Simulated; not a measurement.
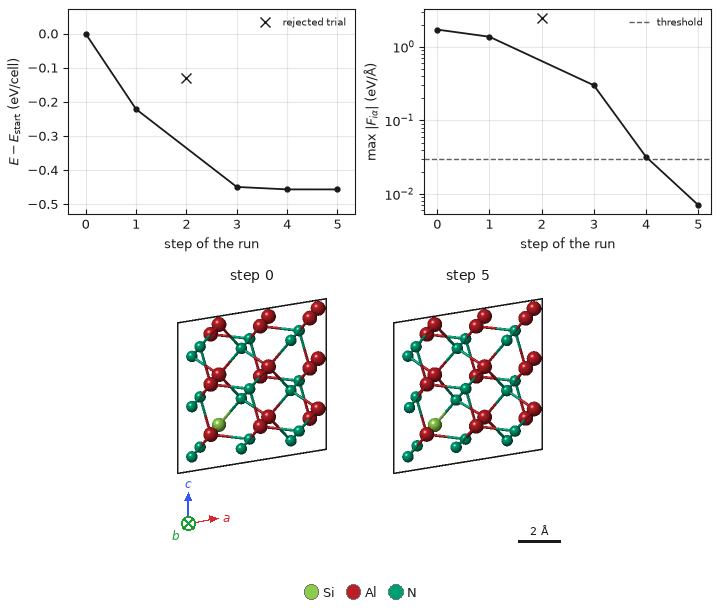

First and last geometry of a relaxation of a defect cell of composition Al17SiN18, with the history of the run. Style: ball-and-stick. Shown: the cell of the calculation, along the b axis.

The calculation used an electronic-structure code, DFT PBEsol, scalar-relativistic, plane waves, PAW. (plane-wave cutoff 420 eV; k-point mesh 2 × 2 × 2; occupations gaussian; smearing width 0.02 eV; mesh shifted by (0.5, 0.5, 0.5); collinear spin; atoms relaxed in a fixed cell; force threshold 0.03 eV/Å; at most 40 steps)

Read the history and describe the run.

It converged. The largest moves, 0.11 Å, are those of N atoms. By element the largest moves are N 0.11 Å, Al 0.02 Å, Si 0.01 Å. The cell stays as it was. Among the contacts that change: N–Si 1.904 → 1.789 Å, Al–N 1.892 → 1.942 Å, Al–N 1.892 → 1.881 Å, Al–N 1.904 → 1.894 Å. Bond angles that change, for instance: Al–N–Al 110.8° → 107.5°, Si–N–Al 108.1° → 111.4°, Al–N–Al 110.8° → 108.0°. After 4 accepted moves (5 points after the start) the energy has fallen by 0.457 eV per cell of the calculation. The largest force component goes from 1.7 to 0.0071 eV/Å. The line search rejected the trial step at point 2 of the run, counted from 0. Cost: 28 s on 8 threads of Arm Neoverse V1, on a shared host, peak memory 1.1 GiB.

| step | E − E(0), meV/atom | largest force component, eV/Å | note |
| --- | --- | --- | --- |
| 0 | 0.00 | 1.7122 |  |
| 1 | -6.15 | 1.3691 |  |
| 2 | -3.58 | 2.4523 | rejected |
| 3 | -12.48 | 0.3002 |  |
| 4 | -12.68 | 0.0320 |  |
| 5 | -12.68 | 0.0071 |  |

Limits of the set-up: the periodic images lie only 7.3 Å apart, so the values are limited by the cell's size.
